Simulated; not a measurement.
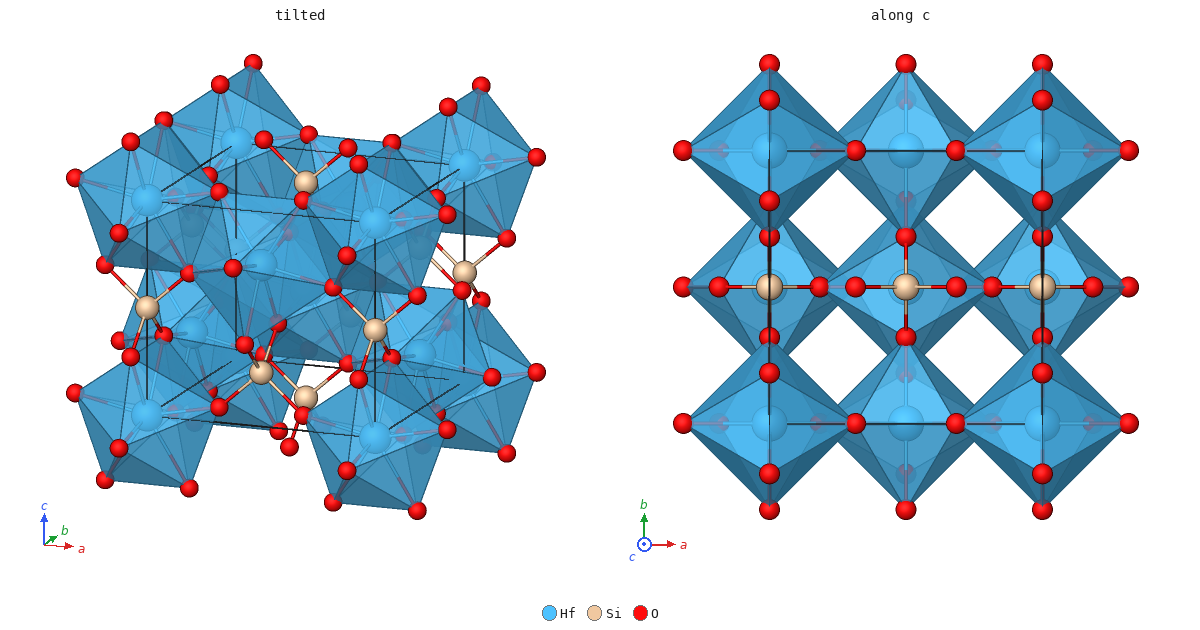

The figure gives a polyhedral picture of the atoms, viewed slightly off an axis and along the c axis. The wireframe shows the conventional unit cell. A few atoms beyond the faces are included.

HfSiO$_{4}$, space group I4_1/amd (No. 141), a = 6.582 Å, b = 6.582 Å, c = 5.972 Å, α = 90.00°, β = 90.00°, γ = 90.00°. The cell started as a structure as deposited in the Crystallography Open Database. Earlier steps of the study may have refined or changed the cell and positions. The program was used for an electronic-structure calculation on it.

This one geometry was computed with an electronic-structure code (DFT, plane waves, PAW) at six levels of theory: PBE, dielectric-dependent PBE0 (fraction 1/eps_inf of PBE), HSE06, LDA, r2SCAN and r2SCANh. It was relaxed beforehand with r2SCAN.

> Which level gives the highest pressure at this volume, and what does that say about its equilibrium volume?

Highest: PBE (6.4 GPa), which points to the largest equilibrium volume. Lowest, with the smallest volume: LDA (-6.0 GPa). Levels within 0.5 GPa of each other can't be told apart.

> How does the band gap change with the level of theory?

LDA: a gap of 5.24 eV, indirect; PBE: a gap of 5.43 eV, indirect; r2SCAN: a gap of 6.00 eV, indirect; r2SCANh: a gap of 6.96 eV, indirect; HSE06: a gap of 7.24 eV, indirect; dielectric-dependent PBE0 (fraction 1/eps_inf of PBE): a gap of 8.06 eV, indirect.

> Collect the results in a table.

| level | cutoff (eV) | k-mesh of the run's cell | gap (eV) | pressure (GPa) |
| --- | --- | --- | --- | --- |
| PBE | 420 | 6×6×6 | 5.43 | 6.4 |
| dielectric-dependent PBE0 (fraction 1/eps_inf of PBE) | 420 | 4×4×4 | 8.06 | -0.3 |
| HSE06 | 420 | 4×4×4 | 7.24 | -0.1 |
| LDA | 420 | 6×6×6 | 5.24 | -6.0 |
| r2SCAN | 500 | 6×6×6 | 6.00 | 0.0 |
| r2SCANh | 500 | 4×4×4 | 6.96 | -1.5 |

Gaps are taken on the k-mesh, the band path or extra points of each run.

Cost: 6 timed runs behind this (inputs of 12 atoms) needed 6.6 s to 4.3 min of wall time each (median 94 s), on 4 threads of Arm Neoverse V1. For example: LDA single point, 6.6 s; PBE band structure, 11 s; r2SCAN single point, 13 s; HSE06 single point, 2.9 min; r2SCANh single point, 4.1 min. Launch command: `dft run input.yaml --threads 4 --pin off --max-ram 7372MiB --backend cpu --events-out ev --progress --plain --runs-dir out`. This isn't a like-for-like benchmark. The hosts were shared with other jobs. The program was a development build.
